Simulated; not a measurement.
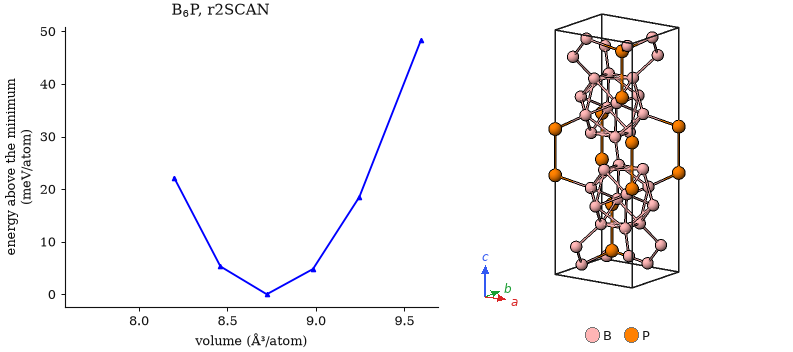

The plot gives the computed energy above the minimum against volume for B₆P, space group R-3m (No. 166). The conventional cell is drawn beside the plot.

Cell as given: a = 5.241 Å, b = 5.241 Å, c = 5.241 Å, α = 69.57°, β = 69.57°, γ = 69.57°; 14 atoms.

Calculation: third-order Birch-Murnaghan fit to density functional energies at scaled volumes of the given relaxed cell, shape and atoms relaxed at each volume (as far as symmetry leaves them free); energies count from the fitted minimum; plane waves with PAW datasets, Γ-centred k mesh. Level: r2SCAN, no spin polarisation.

wave cutoff 500 eV; k mesh 6×6×6; occupations Gaussian; smearing width 0.02 eV.

The points at volume 7.675 Å³/atom and 7.937 Å³/atom are left out of the plot. What values does the calculation give there?

| volume (Å³/atom) | energy above the minimum (meV/atom) |
| --- | --- |
| 7.675 | 98.3 |
| 7.937 | 52.6 |

Time and hardware: 8 of the runs behind this (inputs of 14 atoms) took 23 to 32 s of wall time each (median 29 s), on 4 threads of Intel Xeon at 2.7 GHz. The hosts were shared with other jobs. The program was a development build.
